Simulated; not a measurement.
## Phonon calculation of MoTe₂ (part 2 of 2)

MoTe₂ (P6₃/mmc, 6 atoms in the cell); DFT PBE, scalar-relativistic, plane waves, PAW, no spin polarisation; cutoff 420 eV, 12×12×2 k-mesh, fixed occupations. The structure derives from an entry of the Crystallography Open Database. It belongs to a series of runs on one base structure; here: zone-centre phonons and field response.

Geometry of the input (Å; fractional positions):
```
3.5566  0.0000  0.0000
-1.7783  3.0801  0.0000
0.0000  0.0000  15.3429
Te 0.3333  0.6667  0.6322
Te 0.6667  0.3333  0.1322
Te 0.3333  0.6667  0.8678
Te 0.6667  0.3333  0.3678
Mo 0.3333  0.6667  0.2500
Mo 0.6667  0.3333  0.7500
```

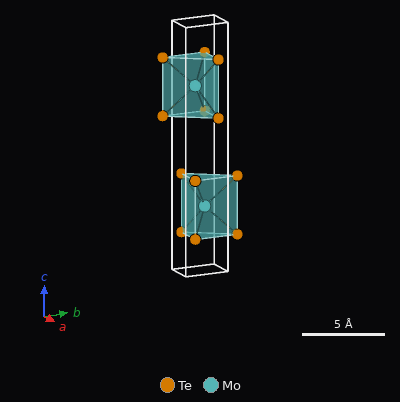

Figure 1. The structure (polyhedral view of the cell of the calculation, seen slightly off an axis; polyhedra are completed across the faces of the cell).

### Log, continued
```
--- Phonons (Γ-DFPT): 4 representative perturbations + reference, on 86 of 288 k-points (Σ response iterations 15) ---
  k mesh reduced under 2 symmetry operations, with k and −k counted as one. Each operation leaves every solved perturbation unchanged. A smaller set is not considered because the run solves the response to a homogeneous field
  ASR residual: 8.682e-5 → 0.000e0 eV/Å²; symmetrization residual: 5.948e-5 eV/Å²
  ASR residual per site (eV/Å²): 6.79e-5 6.79e-5 6.79e-5 6.79e-5 8.68e-5 8.68e-5
  Γ frequencies (cm⁻¹): 0.00 0.00 0.00 10.61 10.61 10.90 113.94 113.94 114.24 114.24 167.70 167.75 229.13 229.13 229.21 229.21 281.13 283.40
  ε∞ (high-frequency dielectric tensor):
       18.297480     0.000000     0.000000
        0.000000    18.297480     0.000000
        0.000000     0.000000     6.347281
  ε⁰ (static dielectric tensor: ions relaxed, cell fixed):
       19.917403     0.000000    -0.000000
       -0.000000    19.917403    -0.000000
       -0.000000    -0.000000     6.450160
  ε⁰ − ε∞ (ionic part):
        1.619923    -0.000000    -0.000000
       -0.000000     1.619923    -0.000000
       -0.000000    -0.000000     0.102879
  softest optical mode at Γ: 10.61 cm⁻¹; the repairs (sum rule, projections) moved no ω² at Γ by more than (1.81 cm⁻¹)²
  Born effective charges Z* (e; rows j = field, columns β = displacement):
    site 0:
         1.59131    0.00000   -0.00000
         0.00000    1.59131    0.00000
         0.00000    0.00000    0.49202
    site 1:
         1.59131    0.00000    0.00000
         0.00000    1.59131   -0.00000
        -0.00000   -0.00000    0.49202
    site 2:
         1.59131    0.00000   -0.00000
         0.00000    1.59131   -0.00000
        -0.00000   -0.00000    0.49202
    site 3:
         1.59131    0.00000    0.00000
         0.00000    1.59131    0.00000
         0.00000    0.00000    0.49202
    site 4:
        -3.18262   -0.00000   -0.00000
        -0.00000   -3.18262    0.00000
         0.00000    0.00000   -0.98404
    site 5:
        -3.18262   -0.00000   -0.00000
        -0.00000   -3.18262    0.00000
         0.00000    0.00000   -0.98404
  Z* charge neutrality: 1.753e-2 e pre-enforcement
  solved inside a basis spanned on kpoints, on 14×14×4 k-points transformed towards the longest dipole: ε∞ is read to err by 9.6e-2, Z* by 2.3e-2 e (field_mesh: kpoints solves on kpoints); Z* is corrected for what the basis lacks
  Raman tensors (in the event stream and the table raman_tensors.tsv): an entry may err by 2.8e0 Å², one of the second-order susceptibility by 5.4e-18 pm/V (basis, points and sum rule); their sum over the sites missed zero by 1.421e-14 Å² ahead of its enforcement
  optical modes at Γ without the LO–TO term, one row a degenerate level:
      ω (cm⁻¹)  modes    IR ((D/Å)²/amu)  static Raman (Å⁴/amu)  depolarisation
         10.61      2             0.0000                 0.6427           0.750
         10.90      1             0.0000                 0.0000               —
        113.94      2             0.0000                 0.0000               —
        114.24      2             0.0000                 4.4201           0.750
        167.70      1             0.0000                 0.0000               —
        167.75      1             0.0000              1360.1381           0.004
        229.13      2            13.4048                 0.0000               —
        229.21      2             0.0000                16.9249           0.750
        281.13      1             0.6407                 0.0000               —
        283.40      1             0.0000                 0.0000               —
  optical modes at Γ + LO–TO along q̂ = [1.0000, 0.0000, 0.0000]:
      ω (cm⁻¹)  modes    IR ((D/Å)²/amu)  static Raman (Å⁴/amu)  depolarisation
         10.61      2             0.0000                 0.6427           0.750
         10.90      1             0.0000                 0.0000               —
        113.94      2             0.0000                 0.0000               —
        114.24      2             0.0000                 4.4201           0.750
        167.70      1             0.0000                 0.0000               —
        167.75      1             0.0000              1360.1381           0.004
        229.13      1             6.7024                 0.0000               —
        229.21      2             0.0000                16.9249           0.750
        239.06      1             6.7024                 0.0000               —
        281.13      1             0.6407                 0.0000               —
        283.40      1             0.0000                 0.0000               —
  optical modes at Γ + LO–TO along q̂ = [0.0000, 1.0000, 0.0000]:
      ω (cm⁻¹)  modes    IR ((D/Å)²/amu)  static Raman (Å⁴/amu)  depolarisation
         10.61      2             0.0000                 0.6427           0.750
         10.90      1             0.0000                 0.0000               —
        113.94      2             0.0000                 0.0000               —
        114.24      2             0.0000                 4.4201           0.750
        167.70      1             0.0000                 0.0000               —
        167.75      1             0.0000              1360.1381           0.004
        229.13      1             6.7024                 0.0000               —
        229.21      2             0.0000                16.9249           0.750
        239.06      1             6.7024                 0.0000               —
        281.13      1             0.6407                 0.0000               —
        283.40      1             0.0000                 0.0000               —
  optical modes at Γ + LO–TO along q̂ = [0.0000, 0.0000, 1.0000]:
      ω (cm⁻¹)  modes    IR ((D/Å)²/amu)  static Raman (Å⁴/amu)  depolarisation
         10.61      2             0.0000                 0.6427           0.750
         10.90      1             0.0000                 0.0000               —
        113.94      2             0.0000                 0.0000               —
        114.24      2             0.0000                 4.4201           0.750
        167.70      1             0.0000                 0.0000               —
        167.75      1             0.0000              1360.1381           0.004
        229.13      2            13.4048                 0.0000               —
        229.21      2             0.0000                16.9249           0.750
        283.39      1             0.6407                 0.0000               —
        283.40      1             0.0000                 0.0000               —
```

### File raman_tensors.tsv
```
# format = dft-raman-tensors/1
# cell_volume_ang3 = 1.6808081024867846e2
# raman_tensors_uncertainty_ang2 = 2.7607184933041915e0
# second_order_susceptibility_uncertainty_pm_per_v = 5.399720991455056e-18
# second_order_susceptibility_pm_per_v x = -4.221830329519199e-21 0e0 0e0 0e0 0e0 -8.443660659038398e-21
# second_order_susceptibility_pm_per_v y = 4.221830329519199e-21 0e0 0e0 0e0 0e0 6.3327454942787994e-21
# second_order_susceptibility_pm_per_v z = 0e0 0e0 -8.443660659038398e-21 0e0 6.3327454942787994e-21 0e0
# A row holds (volume/4 pi) d eps_inf/d position, at zero macroscopic field (of a slab set by crystal.periodic, at zero applied field), of the atom of that place in the run's cell, from 0, moved along one Cartesian axis; averaged over the symmetry operations and held to a sum of zero over the atoms.
# second_order_susceptibility_pm_per_v gives, for a field along x, y and z, half of d chi/d field at fixed atoms, chi being eps_inf - 1, by its entries xx, xy, xz, yy, yz and zz: per volume of the cell as run, vacuum included, and twice the coefficient d of second-harmonic generation.
# raman_tensors_uncertainty_ang2 says by how much an entry of a row may err for the basis and the points that the run formed them of, and for what they missed of that sum.
# raman_tensors_left_out_ang2, where it is given, says by how much the rows of a further basis stood off these: the run formed them in three, and left out the one that stood apart from both others.
# second_order_susceptibility_uncertainty_pm_per_v says by how much an entry of the other may err for the basis and the points, and by no smaller a share of its largest than a row's entry may.
# The tensors and the susceptibility are the static ones, of light far below the gap.
# atom	axis	xx[angstrom^2]	xy[angstrom^2]	xz[angstrom^2]	yy[angstrom^2]	yz[angstrom^2]	zz[angstrom^2]
0	x	-6.008491235418331e-11	-2.467610313864763e0	-1.832256565252065e0	6.008472731701255e-11	0e0	6.47630097698008e-17
0	y	-2.4676103138647614e0	6.008544279407285e-11	1.0793834961633465e-17	2.4676103138647614e0	-1.832256565252065e0	6.784696261598178e-17
0	z	-2.8502774232495145e1	-8.943463253924871e-17	4.317533984653386e-17	-2.8502774232495128e1	3.854941057726238e-17	-3.575271042442358e1
1	x	6.008466563795561e-11	2.4676103138647627e0	-1.8322565652520648e0	-6.008477666025808e-11	0e0	-3.700743415417188e-17
1	y	2.4676103138647614e0	-6.008543045826148e-11	-3.5465457731081387e-17	-2.4676103138647614e0	-1.832256565252065e0	-7.555684473143425e-17
1	z	-2.8502774232495135e1	-5.2427198385076835e-17	-6.784696261598178e-17	-2.8502774232495128e1	-2.1587669923266933e-17	-3.575271042442359e1
2	x	-6.008446826497346e-11	-2.467610313864763e0	1.8322565652520648e0	6.008443125753932e-11	-1.850371707708594e-17	6.47630097698008e-17
2	y	-2.467610313864761e0	6.008544279407285e-11	-1.6961740653995445e-17	2.4676103138647614e0	1.832256565252065e0	6.784696261598178e-17
2	z	2.850277423249514e1	7.709882115452476e-17	8.018277400070575e-17	2.850277423249513e1	3.854941057726238e-17	3.575271042442358e1
3	x	6.008481366769222e-11	2.4676103138647627e0	1.8322565652520648e0	-6.008433257104823e-11	1.850371707708594e-17	3.700743415417189e-17
3	y	2.4676103138647614e0	-6.008557848799809e-11	3.854941057726238e-17	-2.4676103138647623e0	1.8322565652520648e0	-7.555684473143425e-17
3	z	2.850277423249514e1	5.859510407743882e-17	-6.784696261598178e-17	2.850277423249513e1	-4.9343245538895844e-17	3.575271042442359e1
4	x	-8.042501232886758e-11	-3.3029153289677984e0	0e0	8.042490130656511e-11	0e0	-2.498001805406602e-16
4	y	-3.3029153289678e0	8.042428451599587e-11	1.541976423090495e-18	3.3029153289677975e0	3.700743415417188e-17	-2.328384398866648e-16
4	z	-2.3684757858670005e-15	3.08395284618099e-18	-1.4186183092432555e-16	-1.1842378929335002e-15	-1.1410625530869663e-16	-1.1842378929335002e-15
5	x	8.042491364237649e-11	3.3029153289677984e0	0e0	-8.042495064981065e-11	0e0	1.2027416100105862e-16
5	y	3.3029153289677993e0	-8.042416115788203e-11	1.541976423090495e-18	-3.3029153289677975e0	3.700743415417188e-17	2.482582041175697e-16
5	z	-2.3684757858670005e-15	3.08395284618099e-18	1.5419764230904951e-16	-1.1842378929335002e-15	1.0793834961633466e-16	-1.1842378929335002e-15
```

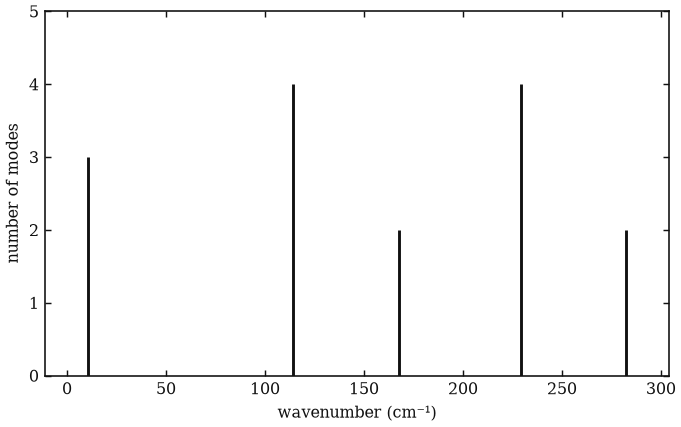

Figure 2. Optical phonons at the zone centre (no LO–TO term); neighbouring modes closer than 3 cm⁻¹ are counted in one stick. 15 modes from 11 to 283 cm⁻¹, none imaginary.

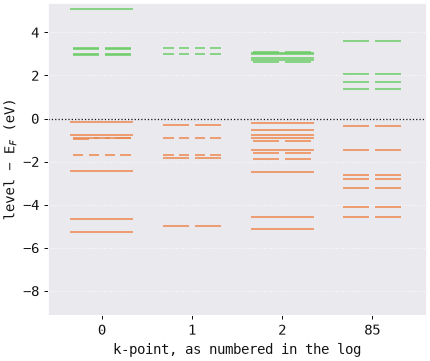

Figure 3. Kohn–Sham levels near the Fermi level (dotted) at the few k-points that the log prints; levels within 0.02 eV of each other stand side by side. Among these points the highest filled and lowest empty levels are 1.49 eV apart; the gap on the full mesh, 1.02 eV, has an edge at a point that isn't printed.

### Summary

- outcome: converged
- space group (tolerance 0.01 Å): P6₃/mmc (194)
- electrons treated: 92
- free energy: −37833.4832 eV
- Fermi energy: 10.484 eV
- gap on the k-point mesh: 1.02 eV
- ε∞ (xx, yy, zz): 18.30, 18.30, 6.35
- Born charges (mean of the diagonal): Mo5, Mo6 (−2.45 e); all 4 Te atoms (1.22 e)
- wall time: 21 min (CPU time 40 min)
- peak memory: 3.6 GiB

Hardware used: 2 threads of AMD EPYC 9R45 (Zen 5). The host was shared, and the program was a development build.
